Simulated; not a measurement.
## Single-point calculation, with input and output: Sn32NO32 (part 1 of 2)

- system: Sn32NO32 (defect cell, 65 atoms in the cell)
- method: DFT PBE, scalar-relativistic, plane waves, PAW, spin-polarised

The structure derives from a Materials Project entry.

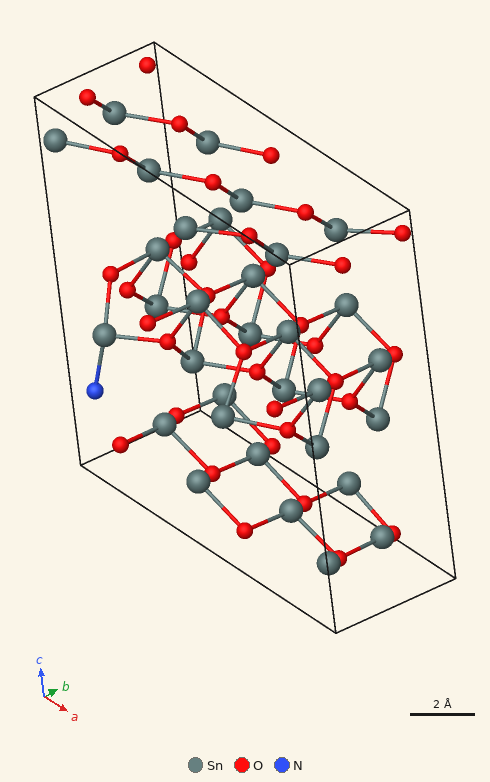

**Figure 1.** The input geometry (ball-and-stick view of the cell of the calculation, seen slightly off an axis).

Summary

| quantity | value |
| --- | --- |
| outcome | converged |
| electrons treated | 645 |
| free energy | −211311.2752 eV |
| Fermi energy | 8.132 eV |
| gap on the k-point mesh | 0.35 eV |
| net moment of the cell | 1.00 μB |
| integrated absolute moment | 1.13 μB |
| largest force (length of the vector) | 0.039 eV/Å |
| hardware | 8 threads of Arm Neoverse N1, 98 GiB of memory available, shared host |
| wall time | 54 s (CPU time 6.6 min) |
| peak memory | 4 GiB |

Remarks

Notes on the run: no lower state was ruled out. The k-point mesh may be coarse for a cell of this size, so the results may not be converged.

Input file
```yaml
crystal:
  lattice:
    - [-6.71001, 0.0, -8.44394]
    - [-6.71001, 0.0, 8.44394]
    - [6.71001, 11.348208, 0.0]
  atoms:
    - { symbol: Sn, position: [0.9290531262, 0.1447228022, 0.1361981789], spin: 0.02 }
    - { symbol: Sn, position: [0.9525091561, 0.7082695097, 0.6142428541] }
    - { symbol: Sn, position: [0.402055439, 0.1702791347, 0.1137781218] }
    - { symbol: Sn, position: [0.947996312, 0.2068483748, 0.6055525433] }
    - { symbol: Sn, position: [0.7109298867, 0.45890035, 0.6183852211] }
    - { symbol: Sn, position: [0.4547583987, 0.7099843878, 0.6163209314] }
    - { symbol: Sn, position: [0.8906955706, 0.6638313323, 0.1126401524] }
    - { symbol: Sn, position: [0.6426648428, 0.9129624054, 0.1078875947] }
    - { symbol: Sn, position: [0.4755126957, 0.2097754772, 0.6302096305] }
    - { symbol: Sn, position: [0.1975431584, 0.4571112225, 0.6085352584] }
    - { symbol: Sn, position: [0.65152457, 0.4124705004, 0.1125571421] }
    - { symbol: Sn, position: [0.4027861788, 0.6669963284, 0.1149368889] }
    - { symbol: Sn, position: [0.1559152732, 0.9172257236, 0.1252151631], spin: 0.07 }
    - { symbol: Sn, position: [0.703774841, 0.9575242348, 0.6136835259] }
    - { symbol: Sn, position: [0.154591705, 0.4175350019, 0.1191965113] }
    - { symbol: Sn, position: [0.211135051, 0.9567916397, 0.6216263241] }
    - { symbol: Sn, position: [0.1243572238, 0.0876843004, 0.3969285679] }
    - { symbol: Sn, position: [0.0349283953, 0.5531291604, 0.889883126] }
    - { symbol: Sn, position: [0.5836089871, 0.0946993095, 0.3840153918] }
    - { symbol: Sn, position: [0.0377489636, 0.0535605052, 0.891114016] }
    - { symbol: Sn, position: [0.7935858306, 0.2931277065, 0.8899727529] }
    - { symbol: Sn, position: [0.5338463828, 0.5474365541, 0.8807439698] }
    - { symbol: Sn, position: [0.0873844734, 0.5958000299, 0.3824638306] }
    - { symbol: Sn, position: [0.8380400405, 0.8430093421, 0.3818249329] }
    - { symbol: Sn, position: [0.5480379607, 0.0516691007, 0.8862215797] }
    - { symbol: Sn, position: [0.2856767648, 0.3039115426, 0.8853013605] }
    - { symbol: Sn, position: [0.8347906374, 0.342691148, 0.3788859757] }
    - { symbol: Sn, position: [0.5894246452, 0.5915376654, 0.3844157539] }
    - { symbol: Sn, position: [0.3393554026, 0.8418172499, 0.385285138], spin: 0.01 }
    - { symbol: Sn, position: [0.7883818781, 0.7944769779, 0.8803273945] }
    - { symbol: Sn, position: [0.3455918873, 0.3482591372, 0.3875241553] }
    - { symbol: Sn, position: [0.2811900721, 0.8050289461, 0.8849338626] }
    - { symbol: O, position: [0.0613009558, 0.4300888639, 0.4396304841] }
    - { symbol: O, position: [0.0153122422, 0.8955356975, 0.9600506321], spin: 0.02 }
    - { symbol: O, position: [0.5711175657, 0.4309770963, 0.4497049481] }
    - { symbol: O, position: [0.0172381617, 0.387376298, 0.9490981436], spin: 0.01 }
    - { symbol: O, position: [0.7569294346, 0.6276262811, 0.938597752], spin: 0.01 }
    - { symbol: O, position: [0.5024321911, 0.8823283782, 0.9390382216], spin: 0.01 }
    - { symbol: O, position: [0.0693961038, 0.9277488275, 0.4447904013] }
    - { symbol: O, position: [0.807794398, 0.1768333376, 0.4373994287] }
    - { symbol: O, position: [0.5093097868, 0.3848904723, 0.9433438744] }
    - { symbol: O, position: [0.2580181985, 0.6422795961, 0.9487289332], spin: 0.01 }
    - { symbol: O, position: [0.8149805076, 0.6807634587, 0.4435818345] }
    - { symbol: O, position: [0.5626167208, 0.9285480465, 0.4434452253], spin: 0.01 }
    - { symbol: O, position: [0.3359903059, 0.1887137349, 0.4605643251] }
    - { symbol: O, position: [0.7702905002, 0.1353705986, 0.9539177904], spin: 0.03 }
    - { symbol: O, position: [0.3140146482, 0.6793063715, 0.445849139], spin: 0.01 }
    - { symbol: O, position: [0.2606445282, 0.138739558, 0.9438722876], spin: 0.01 }
    - { symbol: O, position: [0.7945305578, 0.9247962012, 0.0394614739] }
    - { symbol: O, position: [0.8716475306, 0.4837330959, 0.5530689661], spin: 0.01 }
    - { symbol: O, position: [0.3148366364, 0.9480465125, 0.0545656347], spin: 0.08 }
    - { symbol: O, position: [0.86778016, 0.9840045829, 0.5509376155] }
    - { symbol: O, position: [0.6314707799, 0.2332610917, 0.5611792376] }
    - { symbol: O, position: [0.3681716825, 0.4866931823, 0.5564075439] }
    - { symbol: O, position: [0.8147665702, 0.4389161627, 0.0532983604] }
    - { symbol: O, position: [0.5616719108, 0.6874499798, 0.04994843] }
    - { symbol: O, position: [0.3718935656, 0.9842348092, 0.5574655704] }
    - { symbol: O, position: [0.1082099515, 0.2270862442, 0.5343238345], spin: 0.01 }
    - { symbol: O, position: [0.5640551313, 0.1887646793, 0.0516100454] }
    - { symbol: O, position: [0.317626419, 0.443123569, 0.0562087508] }
    - { symbol: O, position: [0.0596444564, 0.6928095214, 0.0591160049], spin: 0.05 }
    - { symbol: O, position: [0.6180408673, 0.7336763197, 0.5532387867] }
    - { symbol: O, position: [0.0752829318, 0.1954878229, 0.0606421624], spin: 0.01 }
    - { symbol: O, position: [0.1202486652, 0.734178781, 0.5558944675] }
    - { symbol: "N", position: [0.0726372483, 0.0530471022, 0.2274527522], spin: 0.19 }
magnetization:
  spin_polarized: true
basis:
  ecutwfc: 420
  fft_grid_basis: typed
kpoints:
  mp_grid: { grid: [1, 1, 1] }
hamiltonian:
  xc: pbe
  pseudopotentials: { kind: paw }
scf:
  occupations: { method: gaussian, width: 0.05 }
  n_extra_bands: 23
output:
  forces: true
  stress: false
  eigenvalues: true
  bader: false
  write_density: false
  volumetric_format: npy
  populations: true
  band_densities:
    - { e_range: [-0.78, -0.17] }
    - { e_range: [0.17, 0.78] }
    - { e_range: [-0.21, -0.15] }
    - { e_range: [0.15, 0.21] }
    - { e_range: [0.81, 1.6] }
  dos:
    e_range: [-30, 8]
    de: 0.02
    method: { smearing: { sigma: 0.03, scheme: gaussian } }
    projected: { site_lists: { "N": ["N"], O: [O], Sn: [Sn] } }
checkpoint:
  read: start.run
  write: ck
  compress: false
  write_wavefunctions: false
  write_every: 100000
```

Command:
```bash
dft run input.yaml --threads 8 --pin off --max-ram 16384MiB --backend cpu --events-out ev --progress --plain --runs-dir out
```

What the program printed
```
Warning: the band count 346 (scf.n_extra_bands) hosts the net moment |M| = 0.5700 μB (N_el = 645) but caps the reachable moment at 2·n_bands − N_el = 47.0000 μB, below the 388 bands that the automatic rule leaves for it — a moment growing past the seed, or the majority channel's smearing tail, pins there with fewer empty majority states than that count leaves; raise or omit scf.n_extra_bands unless the cap is intended
Warning: checkpoint.read: spin seed differs: saved 5bfeb252f31b…, current cfa8206cda12…; the loaded state replaces the seed-built initial guess (but the starting_ns of a DFT+U solve that opens without the state's occupation matrices), so the run may converge into the producing seed's basin, or, where the symmetry group that follows from this deck's starting moments and starting_ns does not hold the saved magnetisation, lose that magnetisation at its first build. Where atoms have moved since the state was saved, this difference can also decide whether moments are moved with them. A self-consistent run of this deck without the state starts from its starting moments and, under a DFT+U term, its starting_ns
scf.n_extra_bands = 23 over 323 filled bands (N_el = 645.0): the run solves 346 bands
Engine: dft, aarch64-unknown-linux-gnu
Pseudopotentials: kind: paw
Pseudopotential: Sn, paw, valence charge 14, recommended cutoff 420 eV (normal), Sn.paw
Pseudopotential: O, paw, valence charge 6, recommended cutoff 420 eV (normal), O.paw
Pseudopotential: N, paw, valence charge 5, recommended cutoff 420 eV (normal), N.paw
Functional definition: PBE
  parameter kappa = 0.804
  parameter beta = 0.06672455060314922
  exchange = pbe_x(kappa = kappa, mu = beta*pi^2/3)
  correlation = pbe_c(beta = beta)
Crystal: 65 atoms, lattice volume = 1285.954 Å³
Basis set: ecut = 420 eV, 25067 PW (Γ), exchange–correlation on 150×150×180 points (8 copies of the dense FFT grid, shifted against one another)
Bands: 346, of which v1, the nominal top of the filled ones, is band 323 counted from 1 (322 counted from 0)
Symmetry: 1 space group operations
Space group: P1 (ITA 1), of the structure as read, at distance tolerance 1.1e-4 Å
Magnetic group: BNS 1.1 (UNI 1), of the structure as read, at distance tolerance 1.1e-4 Å
k-points: 1
Non-local potential: Sn, projectors of the file, l = 0: 2, l = 1: 2, l = 2: 2, l = 3: 2
Non-local potential: O, projectors of the file, l = 0: 2, l = 1: 2, l = 2: 1
Non-local potential: N, projectors of the file, l = 0: 2, l = 1: 2, l = 2: 1
PAW form: soft (Blöchl's): semilocal exchange-correlation on the pseudo side does not see the compensation charge
PAW one-centre angular grid: Sn, 590 points (default); XC on 64 Gauss nodes
PAW one-centre angular grid: O, 110 points (default); XC on 64 Gauss nodes
PAW one-centre angular grid: N, 110 points (default); XC on 64 Gauss nodes
Initial density: read from a saved state, or passed on in memory by an earlier SCF of this step, an earlier step, the calling program or the single point that the run made first
Stability of the state it starts from, as read at its close in the collinear treatment: not read negative (Ritz values of 1 − χ₀K, real part plus size of imaginary part, from 0.74 to 0.74, by its mixing steps under no symmetry); its run was given moments
Starting moments: Σ|m| = 0.57 μB on 18 of 65 sites; this step starts from the density that it was given
Initial wavefunctions: pseudopotential atomic-orbital guess
Functional: x = pbe(κ = 0.804, μ = 0.2195149727645171), c = pbe(β = 0.06672455060314922)
iter 1 solved again at ethr=5.07e-8 eV; its pass at ethr=3.10e-3 eV (dr2=3.27e-4 eV) is discarded
```
